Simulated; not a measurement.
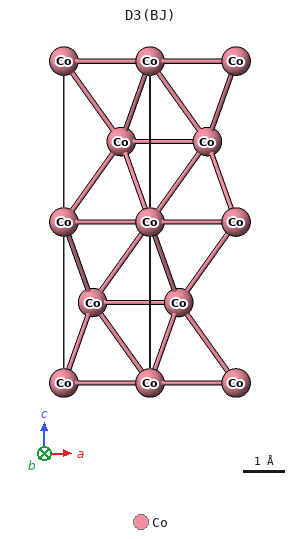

A crystal of Co (set up in P6_3/mmc), relaxed (cell and atoms) with several dispersion corrections. The picture shows the result with D3(BJ). Style: ball-and-stick. Shown: the cell of the calculation, repeated 2 × 1 × 1 with one cell outlined, along the b axis.

Computed with an electronic-structure code: PBEsol, built-in PAW. Settings: plane-wave cutoff 420 eV; k-point mesh 12 × 12 × 4; occupations fermi-dirac; smearing width 0.05 eV; collinear spin; cell and atoms relaxed; force threshold 0.01 eV/Å.

```tsv
dispersion correction	volume (Å³/atom)	a (Å)	c (Å)
D4	?	?	?
D3(BJ)	10.143	2.437	7.888
none	10.416	2.460	7.952
D3(BJ)-ATM	10.205	2.442	7.902
```

Estimate the missing row from the others, and compare with the calculation.

Answer. With D4 the volume falls between D3(BJ)-ATM (10.205) and none (10.416). The calculation gives 10.257 Å³/atom (a = 2.447 Å, c = 7.914 Å). In order of volume: D3(BJ) < D3(BJ)-ATM < D4 < none; the spread is 2.7 %.

Run times: 4 timed runs behind this (inputs of 4 atoms) took 2.1 to 2.3 min of wall time each, on 2 threads of Intel Xeon at 2.5 GHz (Skylake/Cascade Lake). The hosts were shared, so the times are rough. The program was a development build.
